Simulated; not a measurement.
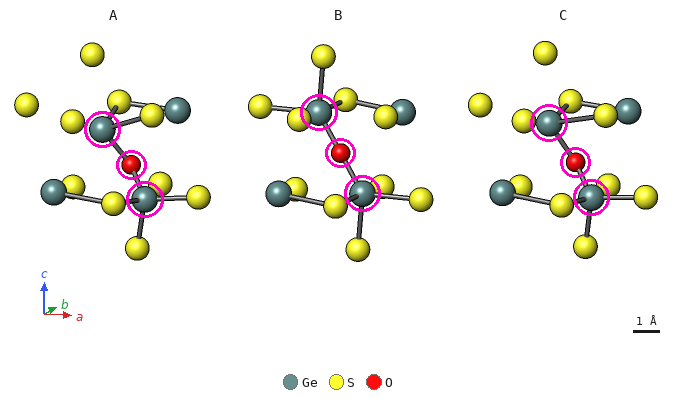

3 geometries from a converged minimum-energy path of a defect cell of composition Ge8S8O (17 atoms in the cell), shuffled. The picture is a ball-and-stick view of the atoms within 4.0 Å of the middle of the path, seen slightly off an axis. The atoms that move most are ringed. Bonds to atoms that aren't drawn are left out.

All numbers below come from DFT PBE, scalar-relativistic, plane waves, PAW. Set-up: plane-wave cutoff 420 eV; k-point mesh 3 × 3 × 2; Gaussian smearing 0.02 eV; 5 movable images; climbing image.

One of them is the converged climbing image. Which?

Answer. B. In order along the path, whose images run from 0 to 6: B (image 3, +0.95 eV), C (image 5, +0.15 eV), A (image 6, 0.00 eV). The O atom travels furthest, 2.04 Å from end to end, roughly along [1 3 −1], on a path that bends up to 0.09 Å away from the straight line. It doesn't move alone: Ge (1.13 Å), Ge (1.13 Å) move with it.

Limits of the set-up: the periodic images lie only 5.8 Å apart, so the values are limited by the cell's size.

The run took 10 min on 4 threads of Arm Neoverse V1 (shared host), peak memory 2.3 GiB.
